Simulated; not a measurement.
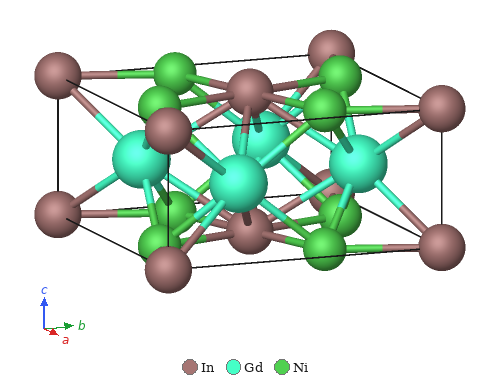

The figure gives a ball-and-stick picture of the atoms, viewed slightly off an axis. One conventional unit cell is framed, with atoms on its boundary repeated.

Sticks mark Gd–In up to 3.34 Å, Gd–Ni up to 3.10 Å, In–Ni up to 3.25 Å, Ni–Ni up to 2.81 Å (cut-off distances).

### What is the chemical formula?

Gd₂InNi₂. The cell holds 4 Gd, 2 In, 4 Ni, counting shared atoms by their share.

### What kind of lattice is this?

Primitive tetragonal.

### Space group?

P4/mbm (No. 127), with In on 2a, Gd on 4h and Ni on 4g.

### In how many dimensions do the bonds extend?

The bonds build a three-dimensional framework.

The initial geometry was a structure listed in the Materials Project, with elements exchanged, so it need not be a known form of the compound. Earlier steps of the study, as a rule a relaxation of our own, may have changed the cell and positions, so they can lie some per cent off the listed ones. It was run through an electronic-structure code as a DFT input.

The PBEsol single point behind this (10 atoms in its input) took 18 s of wall time on 8 threads of Intel Xeon Platinum 8488C (Sapphire Rapids), with a peak memory of 1.7 GiB. The host was shared with other jobs. The program was a development build.
